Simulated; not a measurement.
## Electronic structure of BN in real space

```yaml
crystal:
  lattice:
    - [3.60963, 0.00000, 0.00000]
    - [0.00000, 0.00000, -3.60963]
    - [0.00000, 3.60963, 0.00000]
  atoms:
    - { symbol: B, position: [0.50000, 0.50000, 0.00000] }
    - { symbol: B, position: [0.00000, 0.50000, 0.50000] }
    - { symbol: B, position: [0.00000, 0.00000, 0.00000] }
    - { symbol: B, position: [0.50000, 0.00000, 0.50000] }
    - { symbol: N, position: [0.75000, 0.75000, 0.25000] }
    - { symbol: N, position: [0.25000, 0.75000, 0.75000] }
    - { symbol: N, position: [0.25000, 0.25000, 0.25000] }
    - { symbol: N, position: [0.75000, 0.25000, 0.75000] }
```

Space group F-43m; a structure from a database of computed crystals, not necessarily the ambient phase.

Computed with DFT r2SCAN, scalar-relativistic, plane waves, PAW.

In a PAW calculation such maps are meaningful between the atoms, not at the nuclei.

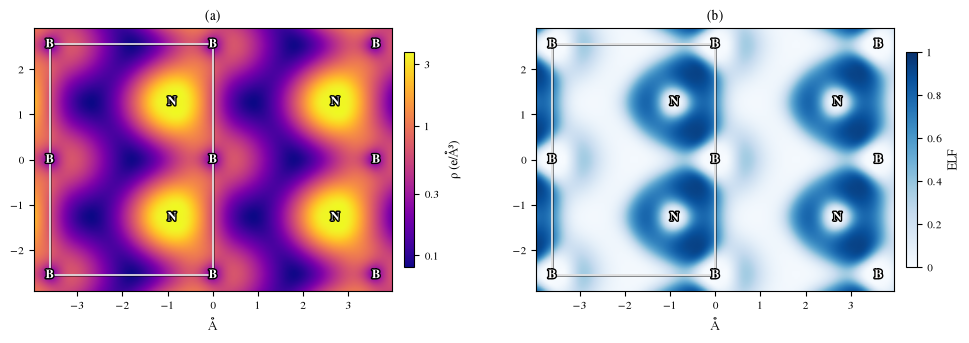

Figure 1. (a) valence electron density; (b) electron localisation function on the (101) plane of the conventional cell.

Interpret the plot.

- The section cuts through B and N sites.
- B–N (1.56 Å): ρ at the midpoint is about 1.5 e/Å³; the ELF peaks at about 0.95 between the atoms, as expected for a polar covalent bond.
- Between the atoms the lowest density in this plane is 0.08 e/Å³.

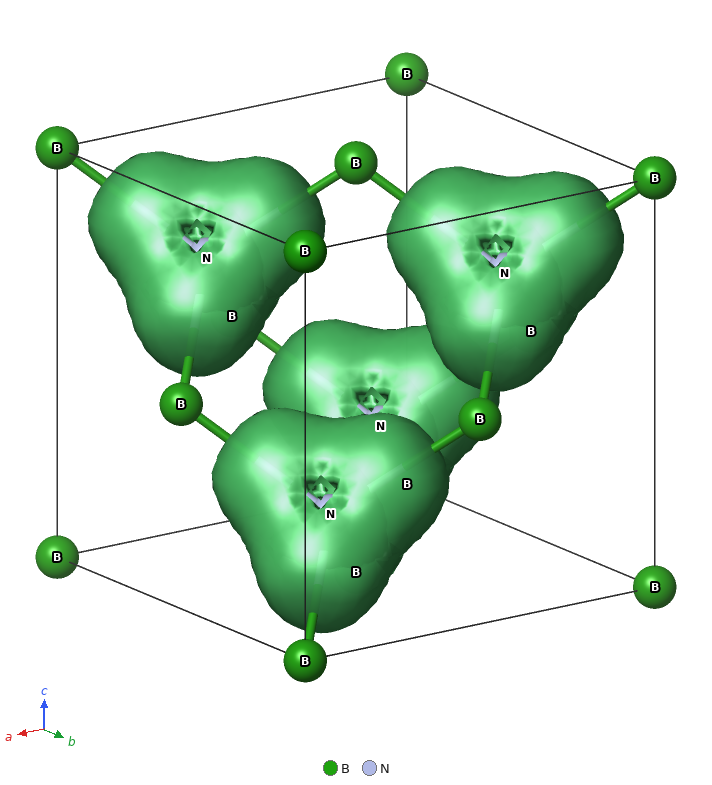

Figure 2. Isosurface of the electron localisation function at 0.7 (green), seen at an oblique angle. Only the valence region is drawn (cores and ρ < 0.01 e/Å³ removed). Sticks mark near contacts.

What do the ELF domains correspond to?

At this value the surface marks out four regions on N in which the atom's valence shell and bonds are merged, counted in one cell of 8 atoms. Any copies at cell faces, edges or corners count once.

How much charge does the calculation move between the atoms?

Electrons move from B towards N. Bader charges: B +2.26 and N −2.26 e.

Metal or insulator at this level of theory?

It is gapped, with a Kohn–Sham gap of 5.0 eV on the k-point mesh (the band edges may lie off the mesh, which would make the gap smaller).

Time and hardware: a run of the r2SCAN single point behind this (2 atoms in its input) took 23 s of wall time on one thread of AMD EPYC 7R43 (Zen 3), with a peak memory of 0.36 GiB. Launch command: `dft run input.yaml --threads 1 --pin off --max-ram 2560MiB --backend cpu --events-out ev --progress --plain --runs-dir out`. The host was shared, so the time is rough. The program was a development build.
